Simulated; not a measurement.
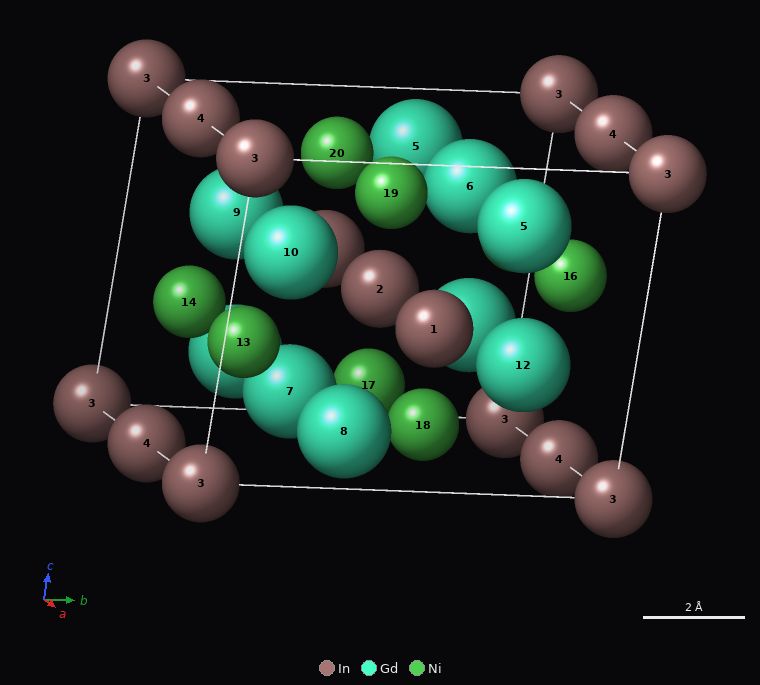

*The input geometry (spheres-only view of the cell of the calculation, seen slightly off an axis; atoms are numbered from 1 in the order of the input). An atom can appear more than once, as a periodic image.*

**Run report: Gd2InNi2, single-point calculation (part 1 of 2)**

- system: Gd2InNi2 (20 atoms in the cell)
- method: DFT PBE, scalar-relativistic, plane waves, PAW, spin-polarised

The structure derives from a Materials Project entry. It belongs to a series of runs on one base structure; here: all 8 sites taken by Gd. Figures and captions count atoms from 1; the log counts them from 0 in places.

## Input file
```yaml
crystal:
  lattice:
    - [0.0, 0.0, 7.437605814]
    - [0.0, 7.4451341784, 3.718802907]
    - [-7.4451341784, 0.0, 3.718802907]
  atoms:
    - { symbol: In, position: [0.0, 0.5, 0.5] }
    - { symbol: In, position: [0.5, 0.5, 0.5] }
    - { symbol: In, position: [0.0, 0.0, 1.0] }
    - { symbol: In, position: [0.5, 0.0, 1.0] }
    - { symbol: Gd, position: [0.0, 0.6757895625, 0.8242104375], spin: 7.64 }
    - { symbol: Gd, position: [0.5, 0.6757895625, 0.8242104375], spin: 7.64 }
    - { symbol: Gd, position: [0.5, 0.3242104375, 0.1757895625], spin: 7.64 }
    - { symbol: Gd, position: [0.0, 0.3242104375, 0.1757895625], spin: 7.64 }
    - { symbol: Gd, position: [0.3242104375, 0.1757895625, 0.6757895625], spin: 7.64 }
    - { symbol: Gd, position: [0.8242104375, 0.1757895625, 0.6757895625], spin: 7.64 }
    - { symbol: Gd, position: [0.1757895625, 0.8242104375, 0.3242104375], spin: 7.64 }
    - { symbol: Gd, position: [0.6757895625, 0.8242104375, 0.3242104375], spin: 7.64 }
    - { symbol: Ni, position: [0.75, 0.1197681686, 0.3802318314] }
    - { symbol: Ni, position: [0.25, 0.1197681686, 0.3802318314] }
    - { symbol: Ni, position: [0.25, 0.8802318314, 0.6197681686] }
    - { symbol: Ni, position: [0.75, 0.8802318314, 0.6197681686] }
    - { symbol: Ni, position: [0.1302318314, 0.6197681686, 0.1197681686] }
    - { symbol: Ni, position: [0.6302318314, 0.6197681686, 0.1197681686] }
    - { symbol: Ni, position: [0.8697681686, 0.3802318314, 0.8802318314] }
    - { symbol: Ni, position: [0.3697681686, 0.3802318314, 0.8802318314] }
basis:
  ecutwfc: 420
kpoints:
  mp_grid: { grid: [4, 4, 4] }
hamiltonian:
  xc: pbe
scf:
  occupations: { method: gaussian, width: 0.05 }
  lower_state_search: "off"
output:
  forces: true
  stress: true
  eigenvalues: true
  populations: true
magnetization:
  spin_polarized: true
```

Machine: 8 threads of Arm Neoverse V2, 24 GiB of memory available, shared host.

Launched with:
```bash
dft run input.yaml --threads 8 --pin off --max-ram 14336MiB --backend cpu --events-out ev --progress --plain --runs-dir out
```

## Log
```
Gd: projections on atomic orbitals take those of the free atom [Kr 4d10] 4f7 5s2 5p6 5d1 6s2, of charge +0.00 (hamiltonian.pseudopotentials.projection_atoms); the dataset's partial waves leave at most 2.5e-4 of an orbital's norm unspanned inside its sphere
Engine: dft, aarch64-unknown-linux-gnu
Pseudopotentials: kind: paw
Pseudopotential: In, paw, valence charge 13, recommended cutoff 420 eV (normal), In.paw
Pseudopotential: Gd, paw, valence charge 18, recommended cutoff 420 eV (normal), Gd.paw
Pseudopotential: Ni, paw, valence charge 18, recommended cutoff 420 eV (normal), Ni.paw
Functional definition: PBE
  parameter kappa = 0.804
  parameter beta = 0.06672455060314922
  exchange = pbe_x(kappa = kappa, mu = beta*pi^2/3)
  correlation = pbe_c(beta = beta)
Crystal: 20 atoms, lattice volume = 412.267 Å³
Basis set: ecut = 420 eV, 8125 PW (Γ), exchange–correlation on 100×120×120 points (8 copies of the dense FFT grid, shifted against one another)
Bands: 241, of which v1, the nominal top of the filled ones, is band 170 counted from 1 (169 counted from 0)
Symmetry: 32 space group operations
Space group: P4/mbm (ITA 127), of the structure as read, at distance tolerance 7.4e-5 Å
Magnetic group: BNS 127.387 (UNI 1047), of the structure as read, at distance tolerance 7.4e-5 Å
k-points: 13 of 64
Non-local potential: In, projectors of the file, l = 0: 2, l = 1: 2, l = 2: 2, l = 3: 2
Non-local potential: Gd, projectors of the file, l = 0: 3, l = 1: 2, l = 2: 2, l = 3: 3
Non-local potential: Ni, projectors of the file, l = 0: 3, l = 1: 2, l = 2: 3, l = 3: 1
PAW form: soft (Blöchl's): semilocal exchange-correlation on the pseudo side does not see the compensation charge
PAW one-centre angular grid: In, 590 points (default); XC on 64 Gauss nodes
PAW one-centre angular grid: Gd, 590 points (default); XC on 64 Gauss nodes
PAW one-centre angular grid: Ni, 590 points (default); XC on 64 Gauss nodes
Initial density: superposition of atomic densities (chi_scale 0.1, normalization cell, long waves kept (reshape's long-wave potential 0.00 eV rms))
Starting moments: Σ|m| = 61.12 μB on 8 of 20 sites
Initial wavefunctions: pseudopotential atomic-orbital guess
Functional: x = pbe(κ = 0.804, μ = 0.2195149727645171), c = pbe(β = 0.06672455060314922)
SCF iter   1: F=—  HF=-143759.485548 eV  |F-HF|=—  |Δ(HF+E_count)|=         —  Δρ=2.19e-1 (↑1.71e-1 ↓2.19e-1)  dr2=3.26e1  dr2_m=1.41e2  M=61.892 μB ∫|m|=63.109 μB  β_m=1.00  ethr=3.10e-3  ⟨swp⟩=5.5  Hψ=20577  notcnv=0  defer=165
preconditioner: auto → Kerker (q_TF=auto, 2.642 Å⁻¹)  [metal: Δε(μ)=0.002 eV  Ē_g=9.745 eV  σ=0.050 eV  W_gap=0.02  n_scr=142 (ndim 8)  ℏωp=29.5 eV  f_vac=0.000  D(μ)=14.25/eV (n_scr^D=98)]
spin=Collinear: Kerker preconditioning applied to the charge; magnetization (m = ρ↑ − ρ↓) channel mixes plain (no charge-response kernel on spin).
SCF iter   2: F=—  HF=-143734.382219 eV  |F-HF|=—  |Δ(HF+E_count)|=    2.51e1  Δρ=2.83e-2 (↑2.22e-2 ↓2.83e-2)  dr2=9.75e0  dr2_m=3.62e-1  M=57.264 μB ∫|m|=57.982 μB  β_m=0.30  ethr=3.10e-3  ⟨swp⟩=2.5  Hψ=12606  notcnv=0  defer=876
SCF iter   3: F=—  HF=-143757.730205 eV  |F-HF|=—  |Δ(HF+E_count)|=    2.33e1  Δρ=3.26e-2 (↑2.53e-2 ↓3.26e-2)  dr2=1.81e1  dr2_m=5.52e-1  M=58.575 μB ∫|m|=59.398 μB  β_m=0.30  ethr=2.87e-3  ⟨swp⟩=2.9  Hψ=10613  notcnv=0  defer=907
SCF iter   4: F=—  HF=-143767.067692 eV  |F-HF|=—  |Δ(HF+E_count)|=    9.34e0  Δρ=1.51e-2 (↑7.79e-3 ↓1.51e-2)  dr2=2.27e0  dr2_m=2.51e-1  M=58.077 μB ∫|m|=59.017 μB  β_m=0.30  ethr=2.87e-3  ⟨swp⟩=2.8  Hψ=9995  notcnv=0  defer=902
SCF iter   5: F=—  HF=-143771.876056 eV  |F-HF|=—  |Δ(HF+E_count)|=    4.81e0  Δρ=7.53e-3 (↑6.24e-3 ↓7.53e-3)  dr2=2.30e-1  dr2_m=1.19e-1  M=57.643 μB ∫|m|=58.549 μB  β_m=0.30  ethr=6.68e-4  ⟨swp⟩=2.3  Hψ=10394  notcnv=0  defer=900
SCF iter   6: F=—  HF=-143774.367371 eV  |F-HF|=—  |Δ(HF+E_count)|=    2.49e0  Δρ=5.70e-3 (↑5.70e-3 ↓4.65e-3)  dr2=1.91e-1  dr2_m=4.86e-2  M=57.250 μB ∫|m|=58.046 μB  β_m=0.30  ethr=6.76e-5  ⟨swp⟩=2.8  Hψ=11167  notcnv=0  defer=896
SCF iter   7: F=—  HF=-143775.599718 eV  |F-HF|=—  |Δ(HF+E_count)|=    1.23e0  Δρ=4.32e-3 (↑4.32e-3 ↓4.01e-3)  dr2=1.13e-1  dr2_m=3.52e-2  M=57.198 μB ∫|m|=57.990 μB  β_m=1.00  ethr=5.61e-5  ⟨swp⟩=2.5  Hψ=8924  notcnv=0  defer=896
SCF iter   8: F=—  HF=-143776.155528 eV  |F-HF|=—  |Δ(HF+E_count)|=   5.56e-1  Δρ=2.00e-3 (↑2.00e-3 ↓1.78e-3)  dr2=3.22e-2  dr2_m=4.74e-3  M=56.933 μB ∫|m|=57.640 μB  β_m=1.00  ethr=3.31e-5  ⟨swp⟩=2.6  Hψ=10578  notcnv=0  defer=896
SCF iter   9: F=—  HF=-143776.459343 eV  |F-HF|=—  |Δ(HF+E_count)|=   3.04e-1  Δρ=1.52e-3 (↑1.52e-3 ↓7.05e-4)  dr2=1.62e-2  dr2_m=8.50e-4  M=56.811 μB ∫|m|=57.451 μB  β_m=0.30  ethr=9.48e-6  ⟨swp⟩=2.1  Hψ=8589  notcnv=0  defer=896
SCF iter  10: F=—  HF=-143776.633153 eV  |F-HF|=—  |Δ(HF+E_count)|=   1.74e-1  Δρ=1.39e-3 (↑1.39e-3 ↓6.23e-4)  dr2=1.37e-2  dr2_m=7.57e-4  M=56.810 μB ∫|m|=57.430 μB  β_m=0.30  ethr=4.76e-6  ⟨swp⟩=2.0  Hψ=9142  notcnv=0  defer=896
SCF iter  11: F=—  HF=-143776.722492 eV  |F-HF|=—  |Δ(HF+E_count)|=   8.93e-2  Δρ=6.13e-4 (↑3.07e-4 ↓6.13e-4)  dr2=8.57e-4  dr2_m=6.15e-4  M=56.813 μB ∫|m|=57.420 μB  β_m=1.00  ethr=4.04e-6  ⟨swp⟩=2.0  Hψ=8913  notcnv=0  defer=896
SCF iter  12: F=—  HF=-143776.765702 eV  |F-HF|=—  |Δ(HF+E_count)|=   4.32e-2  Δρ=3.14e-4 (↑1.89e-4 ↓3.14e-4)  dr2=4.73e-4  dr2_m=1.18e-4  M=56.787 μB ∫|m|=57.367 μB  β_m=0.30  ethr=2.52e-7  ⟨swp⟩=2.0  Hψ=10028  notcnv=0  defer=896
SCF iter  13: F=—  HF=-143776.788338 eV  |F-HF|=—  |Δ(HF+E_count)|=   2.26e-2  Δρ=4.32e-4 (↑1.44e-4 ↓4.32e-4)  dr2=8.09e-4  dr2_m=1.42e-4  M=56.788 μB ∫|m|=57.357 μB  β_m=0.30  ethr=1.39e-7  ⟨swp⟩=2.0  Hψ=10448  notcnv=0  defer=896
Mixer restart at iter 13: flushing history
spin-set hold released at iteration 13 (settled: charge residual and site-moment steps within their bounds): the magnetisation degrees of freedom join the quasi-Newton model from the next iteration; the mixer history was flushed
SCF iter  14: F=—  HF=-143776.799176 eV  |F-HF|=—  |Δ(HF+E_count)|=   1.08e-2  Δρ=3.04e-4 (↑3.04e-4 ↓1.22e-4)  dr2=1.29e-4  dr2_m=1.59e-4  M=56.787 μB ∫|m|=57.343 μB  β_m=0.65  ethr=1.39e-7  ⟨swp⟩=2.0  Hψ=9041  notcnv=0  defer=896
SCF iter  15: F=—  HF=-143776.817613 eV  |F-HF|=—  |Δ(HF+E_count)|=   1.84e-2  Δρ=2.90e-3 (↑2.63e-3 ↓2.90e-3)  dr2=9.39e-2  dr2_m=1.94e-4  M=56.776 μB ∫|m|=57.298 μB  β_m=0.42  ethr=3.80e-8  ⟨swp⟩=3.1  Hψ=14437  notcnv=0  defer=900  recentre
SCF iter  16: F=—  HF=-143776.810354 eV  |F-HF|=—  |Δ(HF+E_count)|=   7.26e-3  Δρ=2.96e-4 (↑2.96e-4 ↓1.07e-4)  dr2=4.65e-4  dr2_m=7.21e-5  M=56.792 μB ∫|m|=57.310 μB  β_m=0.42  ethr=3.80e-8  ⟨swp⟩=3.0  Hψ=13942  notcnv=0  defer=907
SCF iter  17: F=—  HF=-143776.810326 eV  |F-HF|=—  |Δ(HF+E_count)|=   2.87e-5  Δρ=1.50e-4 (↑1.50e-4 ↓8.62e-5)  dr2=2.36e-5  dr2_m=5.16e-5  M=56.788 μB ∫|m|=57.301 μB  β_m=0.71  ethr=3.80e-8  ⟨swp⟩=2.0  Hψ=7631  notcnv=0  defer=907
SCF iter  18: F=—  HF=-143776.809699 eV  |F-HF|=—  |Δ(HF+E_count)|=   6.27e-4  Δρ=4.72e-5 (↑2.84e-5 ↓4.72e-5)  dr2=3.47e-6  dr2_m=4.82e-6  M=56.788 μB ∫|m|=57.286 μB  β_m=0.86  ethr=6.95e-9  ⟨swp⟩=2.0  Hψ=8435  notcnv=0  defer=907
SCF iter  19: F=—  HF=-143776.809701 eV  |F-HF|=—  |Δ(HF+E_count)|=   2.62e-6  Δρ=5.93e-5 (↑3.01e-5 ↓5.93e-5)  dr2=2.81e-5  dr2_m=8.45e-7  M=56.786 μB ∫|m|=57.278 μB  β_m=0.93  ethr=1.02e-9  ⟨swp⟩=2.0  Hψ=9157  notcnv=0  defer=907
SCF iter  20: F=—  HF=-143776.809699 eV  |F-HF|=—  |Δ(HF+E_count)|=   1.94e-6  Δρ=6.48e-6 (↑6.48e-6 ↓5.54e-6)  dr2=4.36e-7  dr2_m=1.15e-8  M=56.786 μB ∫|m|=57.276 μB  β_m=0.95  ethr=1.02e-9  ⟨swp⟩=2.0  Hψ=8570  notcnv=0  defer=907
SCF iter  21: F=—  HF=-143776.809699 eV  |F-HF|=—  |Δ(HF+E_count)|=   5.79e-8  Δρ=5.68e-6 (↑5.01e-6 ↓5.68e-6)  dr2=3.63e-7  dr2_m=4.68e-9  M=56.787 μB ∫|m|=57.276 μB  β_m=0.98  ethr=1.28e-10  ⟨swp⟩=2.0  Hψ=7458  notcnv=0  defer=907
SCF iter  22: F=-143776.809699 eV  HF=-143776.809699 eV  |F-HF|=2.72e-8  |Δ(HF+E_count)|=   2.05e-8  Δρ=1.53e-6 (↑1.53e-6 ↓1.50e-6)  dr2=2.86e-8  dr2_m=2.64e-11  M=56.787 μB ∫|m|=57.276 μB  ethr=2.94e-11  ⟨swp⟩=10.3  Hψ=28745  notcnv=0
SCF 1 converged in 22 iterations: F = -143776.809699 eV  dr2 = 2.86e-8
  greatest PAW one-centre occupation: 1.001 electrons in one spin orbital (limit 2), on the Ni atom at site 15 (counted from 0), in its partial waves of l = 1
```

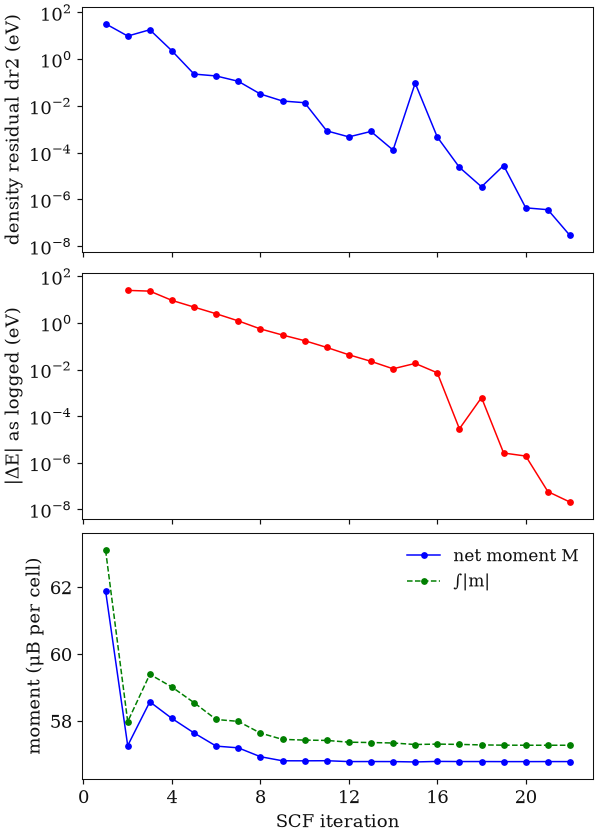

*Convergence of the self-consistent field: density residual dr2, size of the energy change and magnetic moment against the SCF iteration.*

The residual falls unevenly and jumps up by a factor of two or more 2 times on the way down. The net moment goes from 61.9 to 56.8 μB per cell.

```
SCF converged after 22 iterations
Magnetization: 56.7866 μB (198.3933 up, 141.6067 down)
Absolute magnetization: 57.2702 μB (∫|ρ↑−ρ↓|, with the PAW one-centre terms)
Spin contamination: 0.2062 ħ² per cell (⟨S²⟩ above its minimum at these occupations)
Per-site moments (μB) at R_I (Å): [(-0.009291580005132397, 1.2242966518065117), (-0.009291580005132843, 1.2242966518065117), (-0.00929158000513113, 1.224296651806512), (-0.009291580005131092, 1.224296651806512), (6.939733813569083, 1.1733396518799526), (6.939733813569082, 1.1733396518799524), (6.939733813569079, 1.173339651879952), (6.939733813569083, 1.1733396518799522), (6.9397338135690765, 1.1733396518799524), (6.939733813569076, 1.173339651879952), (6.939733813569077, 1.1733396518799524), (6.93973381356908, 1.1733396518799522), (-0.018105720014132305, 1.0403581752198137), (-0.018105720014132794, 1.0403581752198137), (-0.018105720014132437, 1.0403581752198137), (-0.01810572001413259, 1.0403581752198137), (-0.01810572001413376, 1.0403581752198137), (-0.018105720014134047, 1.0403581752198137), (-0.01810572001413265, 1.0403581752198137), (-0.0181057200141331, 1.0403581752198137)]
Free energy (F): -143776.809699 eV
Harris-Foulkes:  -143776.809699 eV  (|F-HF|=2.72e-8)
Internal energy: -143776.792901 eV  (E = F + TS)
E sigma→0 (E₀):  -143776.801300 eV
Entropy (-TS):   -0.016799 eV (-0.840 meV/atom)
Fermi energy:    14.316189 eV
--- Per-component energies (eV) ---
  E_band       = -2552.728902
  E_kinetic    = 6483.337335
  E_local      = -54292.261019  (includes V_loc(G=0)·N_el)
  E_nonlocal   = 8896.188644
  E_hartree    = 22986.358052
  E_xc         = -3409.698406
  E_vxc        = -3300.471329  (∫ρ·V_xc dr)
  E_paw        = -81286.507190  (= ΣΔE_a)
  E_vpaw       = -6312.284408  (= ΣTr[D̂ρ^β])
  E_aug_tail   = 0.004276  (compensation charges beyond the density's cutoff)
  E_ewald      = -43154.214593
  E_smearing   = -0.016799  (= −TS)
  E_closure    = 0.000000  (closes the sum)
  Σ components = -143776.809699   (vs F -143776.809699, Δ=0.00e0)
--- Forces (eV/Å), atoms counted from 1 ---
  atom   1  In    -0.00000000    -0.00000000     0.00000000
  atom   2  In    -0.00000000    -0.00000000     0.00000000
  atom   3  In    -0.00000000     0.00000000    -0.00000000
  atom   4  In    -0.00000000     0.00000000     0.00000000
  atom   5  Gd    -0.00695191    -0.00695191    -0.00000000
  atom   6  Gd    -0.00695191    -0.00695191    -0.00000000
  atom   7  Gd     0.00695191     0.00695191    -0.00000000
  atom   8  Gd     0.00695191     0.00695191     0.00000000
  atom   9  Gd     0.00695191    -0.00695191     0.00000000
  atom  10  Gd     0.00695191    -0.00695191     0.00000000
  atom  11  Gd    -0.00695191     0.00695191     0.00000000
  atom  12  Gd    -0.00695191     0.00695191    -0.00000000
  atom  13  Ni    -0.01749859    -0.01749859     0.00000000
  atom  14  Ni    -0.01749859    -0.01749859     0.00000000
  atom  15  Ni     0.01749859     0.01749859     0.00000000
  atom  16  Ni     0.01749859     0.01749859    -0.00000000
  atom  17  Ni     0.01749859    -0.01749859    -0.00000000
  atom  18  Ni     0.01749859    -0.01749859    -0.00000000
  atom  19  Ni    -0.01749859     0.01749859     0.00000000
  atom  20  Ni    -0.01749859     0.01749859     0.00000000
  max |Σ_I F_I| component: 1.04e-17 eV/Å
--- Stress (GPa, compression-positive) ---
       -0.084819       0.000000      -0.000000
        0.000000      -0.084819      -0.000000
        0.000000       0.000000       0.209953
  P = ⅓ Tr σ = 0.0134 GPa (0.134 kbar)
--- Band table (eV; the first three rows and the last of 26) ---
  k-point 0 ↑: bands = ["-88.4638", "-88.4638", "-88.4638", "-88.4638", "-88.4591", "-88.4591", "-88.4591", "-88.4591", "-48.9461", "-48.9461", "-48.9454", "-48.9453", "-48.9413", "-48.9413", "-48.9406", "-48.9406", "-48.8795", "-48.8794", "-48.8794", "-48.8794", "-48.8290", "-48.8290", "-48.8290", "-48.8290", "-48.8243", "-48.8243", "-48.8242", "-48.8242", "-48.8195", "-48.8195", "-48.8194", "-48.8194", "-30.3982", "-30.3816", "-30.3816", "-30.3810", "-30.3749", "-30.3749", "-30.3676", "-30.3676",
      "-8.0389", "-8.0052", "-8.0047", "-8.0047", "-7.9846", "-7.9846", "-7.9653", "-7.9653", "-7.9060", "-7.9060", "-7.8951", "-7.8951", "-7.8731", "-7.8731", "-7.8342", "-7.8125", "-7.7277", "-7.7277", "-7.7223", "-7.7223", "-7.7113", "-7.6849", "-7.6849", "-7.6817", "0.1329", "0.1411", "0.1561", "0.1561", "0.1837", "0.1837", "0.2076", "0.2076", "0.2154", "0.2203", "0.2203", "0.2323", "0.2323", "0.2359", "0.2369", "0.2419",
      "0.2419", "0.2469", "0.2773", "0.2773", "6.7262", "8.5246", "9.0032", "9.0032", "10.0176", "10.0361", "10.0430", "10.0430", "10.0464", "10.0464", "10.0570", "10.0570", "10.0594", "10.0594", "10.0696", "10.0696", "10.0814", "10.0816", "10.0816", "10.0831", "10.0849", "10.0849", "10.0850", "10.0854", "10.0854", "10.0858", "10.0889", "10.0993", "10.0993", "10.1081", "10.1081", "10.1104", "10.1128", "10.1147", "10.1147", "10.1196",
      "10.1196", "10.1204", "10.1258", "10.1258", "10.1288", "10.1288", "10.1326", "10.1326", "10.1336", "10.1336", "10.1375", "10.1401", "10.1432", "10.1493", "10.1493", "10.1501", "10.1501", "10.1601", "10.1614", "10.1614", "10.1718", "10.1718", "10.1860", "10.1860", "10.3077", "10.3077", "10.5649", "10.6959", "10.6959", "11.1701", "11.4856", "11.4856", "11.5880", "11.8014", "11.8014", "11.8698", "11.8698", "11.9938", "12.0477", "12.1796",
      "12.1796", "12.3248", "12.3248", "12.3490", "12.4453", "12.4453", "12.5073", "12.5083", "12.5083", "12.5976", "12.5976", "12.6490", "12.6490", "12.6847", "12.7012", "12.7012", "12.9487", "12.9487", "12.9507", "12.9913", "12.9913", "13.1057", "13.1057", "13.1496", "13.1496", "13.2171", "13.2407", "13.2407", "13.3270", "13.3716", "13.3716", "13.3828", "13.3828", "13.5291", "13.9201", "13.9201", "13.9445", "13.9445", "14.0114", "14.1954",
      "14.1954", "14.6062", "14.6062", "14.7595", "14.7595", "15.0269", "15.3930", "15.5140", "15.7446", "15.7446", "16.0389", "16.4321", "16.6664", "16.6664", "16.7244", "16.7244", "16.8197", "16.8197", "17.1450", "17.1450", "17.3770", "17.3770", "18.1198", "18.3615", "18.4579", "18.6746", "18.6746", "18.7555", "18.7555", "18.7832", "19.0219", "19.2252", "19.2252", "19.5730", "19.6263", "19.6263", "19.7138", "19.8411", "19.8411", "19.9502",
      "19.9502"]
```

Run time: the PBE single point behind this (20 atoms in its input) took 72 s of wall time on 8 threads of Arm Neoverse V2. The machine was shared, so the time is rough. The program was a development build.
